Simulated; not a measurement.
Start from this file.

```xyz
2
Lattice="3.4133 0.0000 0.0000 0.0000 3.4133 0.0000 0.0000 0.0000 3.2820" Properties=species:S:1:pos:R:3 pbc="T T T"
Ti    0.0000    0.0000    0.0000
Ti    1.7066    1.7066    1.6410
```

Question: Before looking at a picture, describe the arrangement of atoms.

Answer: The element is titanium. The symmetry is that of I4/mmm (No. 139), on a body-centred tetragonal lattice. The cell holds two atoms. Neighbours within bonding distance: Ti 8. Not all metal-metal contacts are counted.

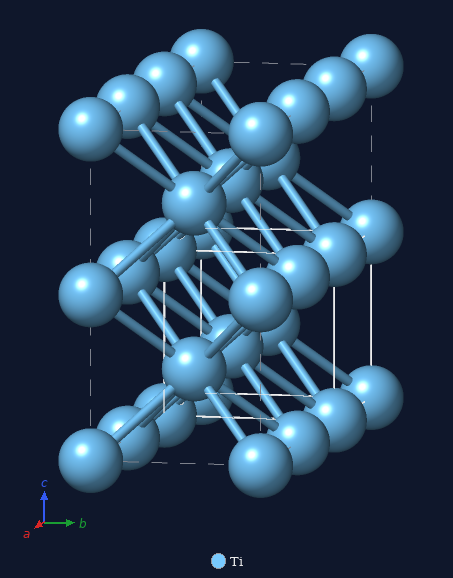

Shown here is a ball-and-stick view of the crystal, taken slightly off an axis. Solid lines give the conventional unit cell, repeated here 3×1×2 times. Colours: titanium blue.

Origin of the cell: a measured structure from the Crystallography Open Database. The cell was then strained or its atoms displaced on purpose. It was run through an electronic-structure code as a DFT input.

At this level of theory the cell isn't at rest (stretched, at -9 GPa), so its distances can differ from those at equilibrium, the more so the softer the solid.

The PBE single point behind this took 2.4 s of wall time on one thread of Intel Xeon at 2.7 GHz, with a peak memory of 0.35 GiB. Command: `dft run input.yaml --threads 1 --pin off --max-ram 2560MiB --backend cpu --events-out ev --progress --plain --runs-dir out`. The host was shared, and the program was a development build.
